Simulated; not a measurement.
Input of the run:

```
crystal:
  lattice:
    - [-2.1267205541, 2.1267205541, 4.014703082]
    - [2.1267205541, -2.1267205541, 4.014703082]
    - [2.1267205541, 2.1267205541, -4.014703082]
  atoms:
    - { symbol: Mo, position: [0.2606816707, 0.2606816707, 0.0] }
    - { symbol: Mo, position: [0.0106816707, 0.5106816707, 0.5] }
    - { symbol: Mo, position: [0.4893183293, 0.9893183293, 0.5] }
    - { symbol: Mo, position: [0.7393183293, 0.7393183293, 0.0] }
    - { symbol: "N", position: [0.0, 0.0, 0.0] }
    - { symbol: "N", position: [0.75, 0.25, 0.5] }
basis:
  ecutwfc: 420
kpoints:
  mp_grid: { grid: [12, 12, 12] }
  band_path:
    path:
      - [[0.0, 0.0, 0.0], [0.0, 0.0, 0.5], [0.25, 0.25, 0.25], [0.0, 0.5, 0.0], [0.0, 0.0, 0.0], [0.5, 0.5, -0.5], [0.32015425, 0.67984575, -0.32015425]]
      - [[-0.32015425, 0.32015425, 0.32015425], [0.0, 0.0, 0.0]]
      - [[0.0, 0.0, 0.5], [-0.14030851, 0.14030851, 0.5]]
      - [[0.5, 0.5, -0.14030851], [0.5, 0.5, -0.5]]
    npoints: 14
hamiltonian:
  xc: lda
scf:
  occupations: { method: gaussian, width: 0.1 }
  n_extra_bands: 15
output:
  forces: true
  stress: true
  eigenvalues: true
  populations: true
  dos: { projected: true, de: 0.02, nscf_kmesh: { grid: [18, 18, 18] } }
  bader: true
  write_density: true
  write_potential: true
  elf: true
  volumetric_format: npy
```

Launched with:
```bash
dft run input.yaml --threads 1 --pin off --max-ram 2560MiB --backend cpu --events-out ev --progress --plain --runs-dir out
```

What does the calculation give for the electronic structure? The path is Γ–X–P–N–Γ–M–S|S0–Γ|X–R|G–M.

A metal: bands cross the Fermi level along this path. At Γ the nearest levels lie 0.36 eV below and 0.27 eV above the Fermi level. The density of states at the Fermi level is about 4 per eV and cell (mean within 0.25 eV), or 0.67 per atom. By projected weight, the states within 0.3 eV of the Fermi level are Mo 4d almost alone.

The cell is at −14 GPa in this functional.

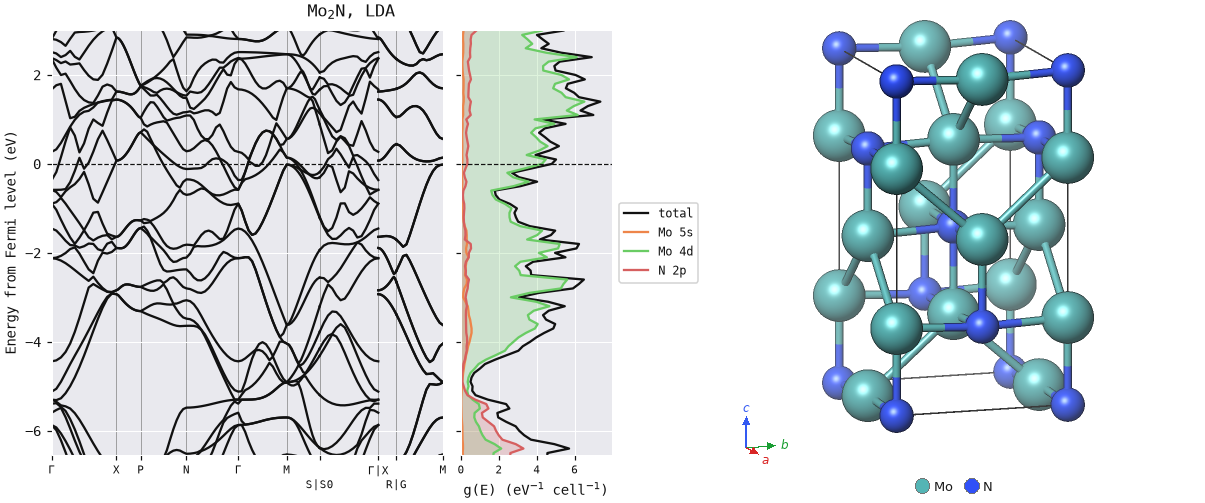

Band structure and density of states, beside the structure. Energies are counted from the Fermi level. The partial curves are projected on Löwdin-orthogonalised atomic shells.

Cost: the LDA single point behind this (6 atoms in its input) took 1.9 min of wall time on one thread (processor not recorded). The program was a development build.
